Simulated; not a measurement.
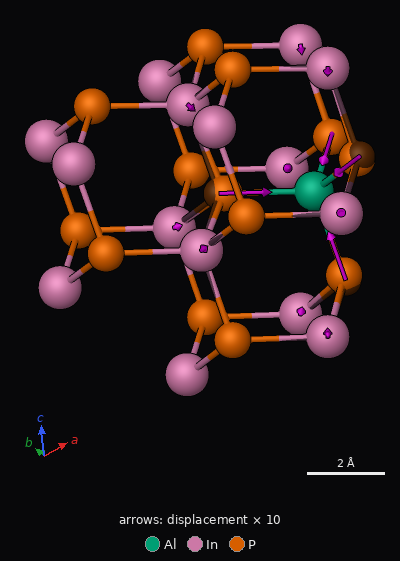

A relaxation of a defect cell of composition AlIn₂₆P₂₇. The starting structure is drawn faded, the final one solid; purple arrows show the displacements, 10 times their true length.

Style: ball-and-stick. Shown: the atoms within 5.8 Å of the atom that moves most (axes of the cell of the calculation), slightly off an axis.

All numbers below come from DFT, PBE, plane-wave PAW, default files, scalar-relativistic, frozen cores. Set-up: plane-wave cutoff 420 eV; k-point mesh 3 × 3 × 3; occupations fermi dirac; smearing width 0.01 eV; no spin polarisation; potentials kind: paw, frozen_core: stored; atoms relaxed in a fixed cell; force threshold 0.02 eV/Å; at most 50 steps.

### Which element moves most?

Phosphorus: up to 0.14 Å, against 0.03 Å for indium.

### What happened in the run?

After 3 geometry steps the energy has fallen by 0.371 eV per cell of the calculation. Largest force component: 0.69 eV/Å at the start, 0.0025 eV/Å at the end. The largest moves, 0.14 Å, are those of P atoms. By element the largest moves are P 0.14 Å, In 0.03 Å. Al stays in place. The cell stays as it was. Among the contacts that change: Al–P 2.541 → 2.397 Å, In–P 2.541 → 2.565 Å. Bond angles that change, for instance: P–In–P 109.5° → 112.8°, In–P–In 109.5° → 106.6°, Al–P–In 109.5° → 112.2°. The run took 2.6 min on 4 threads of Intel(R) Xeon(R) 6975P-C (Granite Rapids), on a shared host, peak memory 6.3 GiB.
